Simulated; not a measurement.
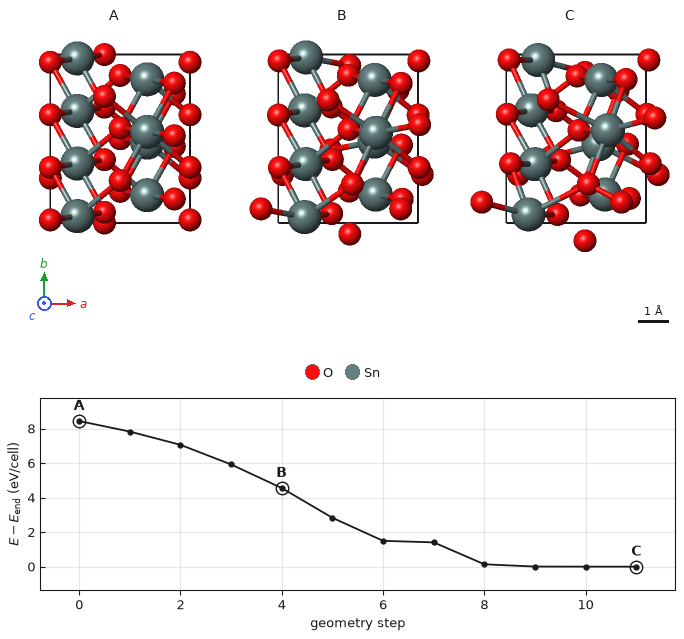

Frames of a relaxation of a slab of composition Sn₂O₅ (cut from the P4_2/mnm phase), marked on the history of the run. Style: ball-and-stick. Shown: the cell of the calculation, outlined in the plane, without the vacuum (origin shifted), along the c axis.

Case: (1 0 1) slab, atoms relaxed. The slab is the (1 0 1) face of SnO2.

Level of theory: DFT PBEsol, scalar-relativistic, plane waves, PAW. Settings: plane-wave cutoff 420 eV; k-point mesh 6 × 5 × 1; occupations gaussian; smearing width 0.05 eV; no spin polarisation; dipole correction; atoms relaxed in a fixed cell; force threshold 0.02 eV/Å; at most 60 steps.

Describe the path.

Answer. The largest moves relative to the structure's centre, 1.10 Å, are those of O atoms. Largest moves by element: O 1.10 Å, Sn 0.18 Å. The cell doesn't change. Among the contacts that change: O–O 2.925 → 1.434 Å, O–Sn 2.066 → 2.417 Å, O–Sn 2.070 → 2.169 Å, O–Sn 2.070 → 2.127 Å. Bond angles that change, for instance: O–Sn–O 180.0° → 156.5°, O–Sn–O 78.3° → 99.4°, O–Sn–O 90.0° → 109.3°. The energy falls by 8.437 eV per cell of the calculation in 11 geometry steps. Largest force component: 1.3 eV/Å at the start, 0.012 eV/Å at the end. From step 0 to 4: O atoms move most (0.78 Å), energy −3.882 eV per cell of the calculation. From step 4 to 11: O atoms move most (0.34 Å), energy −4.555 eV per cell of the calculation.

Time and hardware: the PBEsol relaxation behind this (28 atoms in its input) took 15 min (wall time) on 4 threads of Intel Xeon Platinum 8259CL (Skylake/Cascade Lake), with a peak memory of 2.6 GiB. The command was `dft run input.yaml --threads 4 --pin off --max-ram 10240MiB --backend cpu --events-out ev --progress --plain --runs-dir out`. The host was shared, so the time is rough. The program was a development build.
